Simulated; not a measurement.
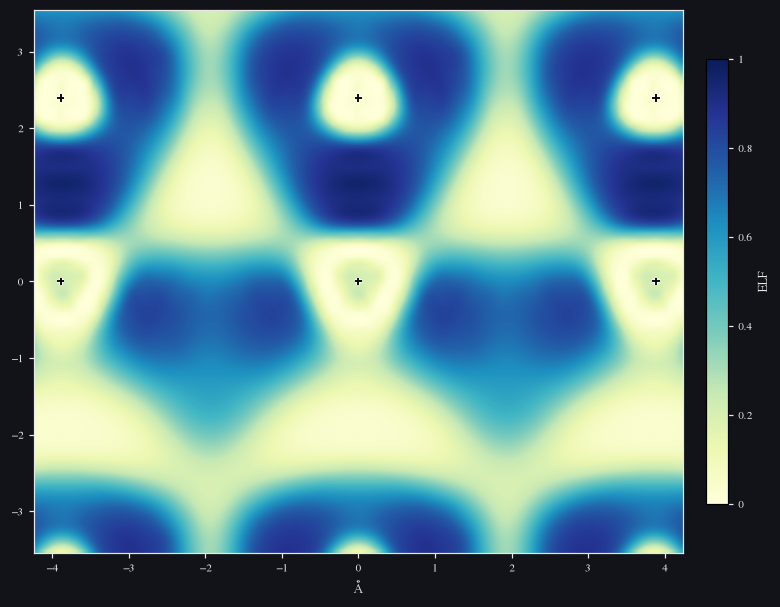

The electron localisation function on a plane through atoms (crosses mark nuclei in the plane).

Level of theory: DFT PBE, scalar-relativistic, plane waves, PAW.

Candidates:
A. CaC$_{2}$, a = 3.89 Å, b = 3.89 Å, c = 6.39 Å, α = 90.00°, β = 90.00°, γ = 90.00°. Space group I4/mmm; a structure from a database of computed crystals, not necessarily the ambient phase.
B. AlP, a = 3.89 Å, b = 3.89 Å, c = 6.38 Å, α = 90.00°, β = 90.00°, γ = 120.00°. Space group P6₃mc; a structure from a database of computed crystals, not necessarily the ambient phase.
C. Al$_{7}$FeP$_{8}$ (cell charge +1, with a compensating background) (cell with a defect), a = 6.38 Å, b = 7.78 Å, c = 7.78 Å, α = 120.00°, β = 90.00°, γ = 90.00°. Spin-polarised.

Q: Which candidate gave the map?

A: Candidate B: AlP on the (010) plane of the conventional cell, which holds Al and P. Al–P (2.39 Å): the ELF peaks at about 0.95 between the atoms: localised, covalent bonding.

Wall time of the runs: PBE cell relaxation (2 runs, 3 to 4 atoms), 10 to 23 s each on 1 to 2 threads of Arm Neoverse V1; PBE relaxation (16 atoms), 23 s on 4 threads of Arm Neoverse N1. The times give a sense of scale, and aren't a controlled comparison. The hosts were shared with other jobs. The program was a development build.
